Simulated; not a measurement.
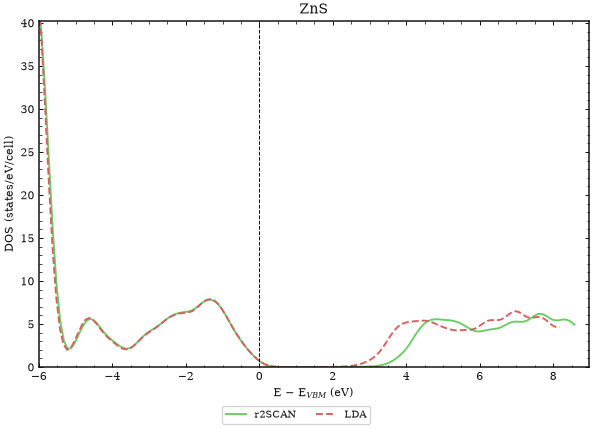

Total densities of states of ZnS, space group P6_3mc (No. 186), 8 atoms in the cell (a = 3.823 Å, c = 12.520 Å (hexagonal axes)), by two methods on the same cell. The DOS curves are built from the levels of the k mesh with Gaussians 0.55 eV wide, which also blur the band edges; ripples of that width can come from the mesh. Each is counted from its own valence-band top.

### How do the methods compare?

r2SCAN gives a gap of 2.69 eV and LDA gives a gap of 1.87 eV.

Settings. r2SCAN: built-in PAW, no spin polarisation, no spin-orbit coupling, 8×8×3 k mesh, 500 eV cutoff, Fermi-Dirac smearing of 0.05 eV. LDA: built-in PAW, no spin polarisation, no spin-orbit coupling, 8×8×3 k mesh, 420 eV cutoff, Fermi-Dirac smearing of 0.05 eV.

Gaps are the smallest over all k points computed. The cell is at −5 GPa in LDA and −1 GPa in r2SCAN. The PAW data sets were made with another functional. LDA, GGA and most meta-GGA functionals understate gaps.

Wall time of the runs with 8 atoms in the input: LDA band structure, 27 s on 4 threads of Arm Neoverse V1; r2SCAN band structure, 41 s on 4 threads of Arm Neoverse V2. Each time covers all that its run computed. The hosts were shared, so the times are rough. The program was a development build.
